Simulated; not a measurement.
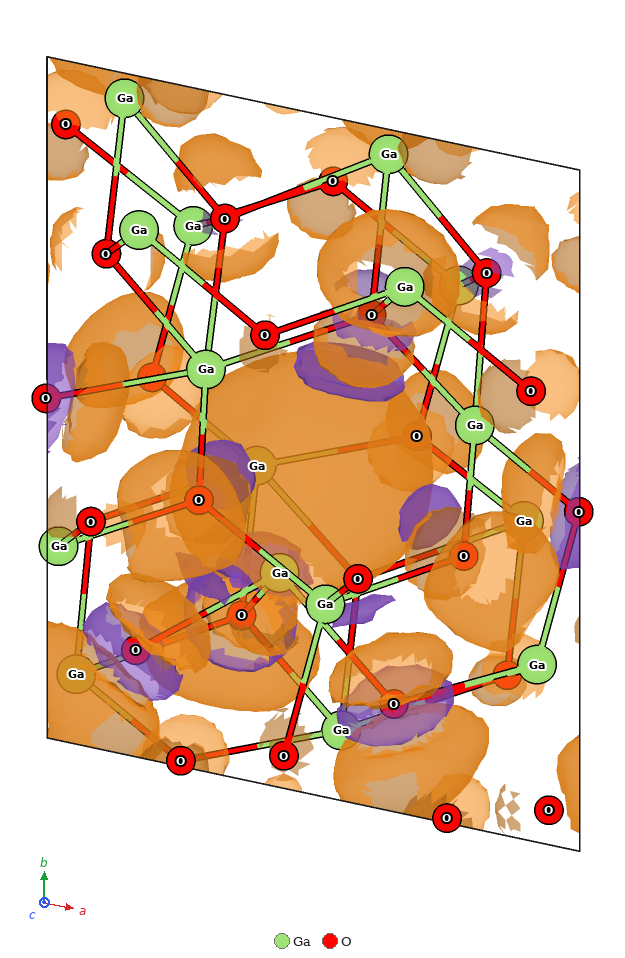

An oxygen vacancy in Ga2O3 (40-site supercell, charge +1 at the neutral defect's positions). Change of density from the neutral defect, for each electron removed, positive where density is lost: orange surfaces at +0.006 and purple ones at −0.006 1/Å³, in the supercell (defect at the centre) seen along the c axis (the regions close to the nuclei are left out). Cores are masked to 0.8 Å (Ga) and 0.6 Å (O).

Host space group C2/m; k mesh 2×2×1, Gaussian smearing of 0.05 eV; spin-polarised; the charge is compensated by a uniform background, with no correction for the cell's size. Periodic copies of the defect are only 6.1 Å apart, so its states may overlap. The defect started at one place with small seeded moments; other sites and spin states weren't tried.

Method: DFT PBE, scalar-relativistic, plane waves, PAW.

In a PAW calculation such maps are meaningful between the atoms, not at the nuclei.

Q: Where does the charge come from or go?

A: The map is the change of the whole density, so it holds the host's screening as well as the carrier: about 30 % of it stands above the even share that like atoms far from the site hold, and about 25 % lies on the three atoms within 2.0 Å of the site, out of 39. The largest shares are on one Ga atom 1.5 Å from the site (20 %) and one O atom 2.9 Å from the site (under 10 %). Shares are sums over atomic cells sized by the Bader volumes. Neither charge state keeps a moment in this calculation; in the one with an odd electron count both spins share partly filled bands, which isn't shown to be the ground state. The charged cell has no gap at its Fermi level and the moment changes by less than the charge: the charge is exchanged largely with partly filled bands or levels, so in this small cell it isn't a clean charge state of the defect, whatever the isolated defect does.

Timing: 4 timed runs behind this (inputs of 39 to 40 atoms) took 4.1 s to 1.9 min of wall time each, on 4 threads of Intel Xeon Platinum 8488C (Sapphire Rapids). Launch command: `dft run input.yaml --threads 4 --pin off --max-ram 10240MiB --backend cpu --events-out ev --progress --plain --runs-dir out`. The machines were shared with other jobs. The program was a development build.
